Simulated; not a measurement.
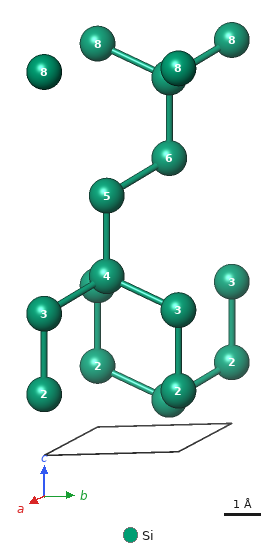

The starting point is a (1 1 1) slab of Si as cut from the relaxed bulk. The picture is a ball-and-stick view of the cell of the calculation, outlined in the plane, without the vacuum, seen slightly off an axis.

Computed with an electronic-structure code, DFT PBEsol, scalar-relativistic, plane waves, PAW. Settings: plane-wave cutoff 420 eV; occupations gaussian; no spin polarisation. The k-mesh is chosen for each cell (12×12×12, 9×9×1). Smearing widths differ between the runs.

Now this is done to it. The atoms of the slab are relaxed at the bulk's in-plane cell.

Q: What does the calculation give for the changed structure?

A: The surface energy (mean of the two faces) falls from 1.73 to 1.68 J/m². The top spacing, between the Si and Si planes, goes from 0.78 to 0.64 Å (−17.9 %), the bottom one (Si to Si) from 0.78 to 0.64 Å (−17.9 %). The work function of the top face goes from 4.87 to 4.70 eV. The cell stays as it was. The largest moves relative to the layer's centre, 0.12 Å, are those of Si atoms. Among the bonded contacts that change: Si–Si 2.353 → 2.310 to 2.383 Å.

Drawn alike, the variant:

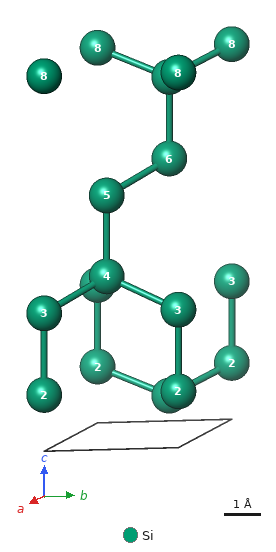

Wall-clock times, where recorded: PBEsol single point (2 runs, 2 to 8 atoms), 3.1 to 10 s each; PBEsol relaxation (8 atoms), 46 s. They ran on one thread of Intel Xeon Platinum 8259CL (Skylake/Cascade Lake), where recorded. Each time covers all that its run computed. Some hosts were shared with other jobs. The program was a development build.
